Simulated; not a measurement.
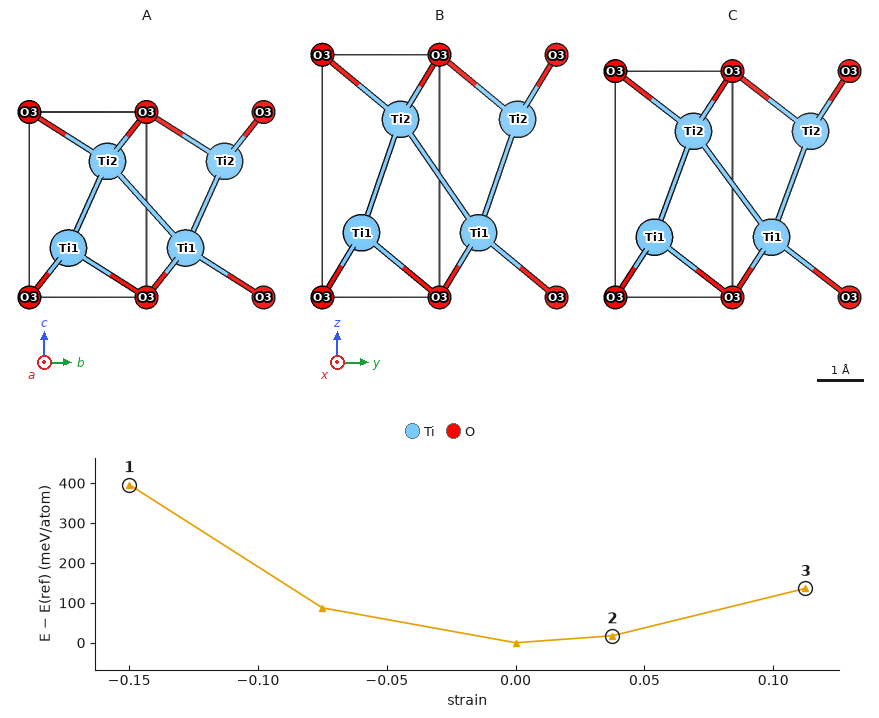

Solid Ti$_{2}$O (P-3m1): the cell is strained along z alone, with the atoms kept at their fractional coordinates. x, y and z are the Cartesian axes of the input. The frames are shuffled; the numbered points of the plot belong to them. The picture is a ball-and-stick view of the cell of the calculation, repeated 2 × 2 × 1 with one cell outlined, seen along the a axis.

Method: DFT PBE, scalar-relativistic, plane waves, PAW. Settings: plane-wave cutoff 420 eV; k-point mesh 18 × 18 × 10; occupations gaussian; smearing width 0.15 eV; no spin polarisation. Energies (free energies at the smearing named) are counted from the relaxed crystal.

Q: Match the frames to the points.

A: Point 1 is frame A (the strain −0.15, 396 meV/atom); 2 is frame C (the strain 0.0375, 17 meV/atom); 3 is frame B (the strain 0.1125, 136 meV/atom). Of the computed points the lowest is at the strain 0.00, 0 meV/atom. At the ends of the scan the energy is 396 meV/atom (−0.15) and 136 meV/atom (0.1125). The distortion keeps the space group P-3m1. At the strain −0.15 the cell of the drawing goes c 4.805 → 4.084 Å.

Time and hardware: 5 of the runs behind this (PBE single point; inputs of 3 atoms) took 8 to 11 s of wall time each (median 9.3 s), on one thread (processor not recorded). The program was a development build.
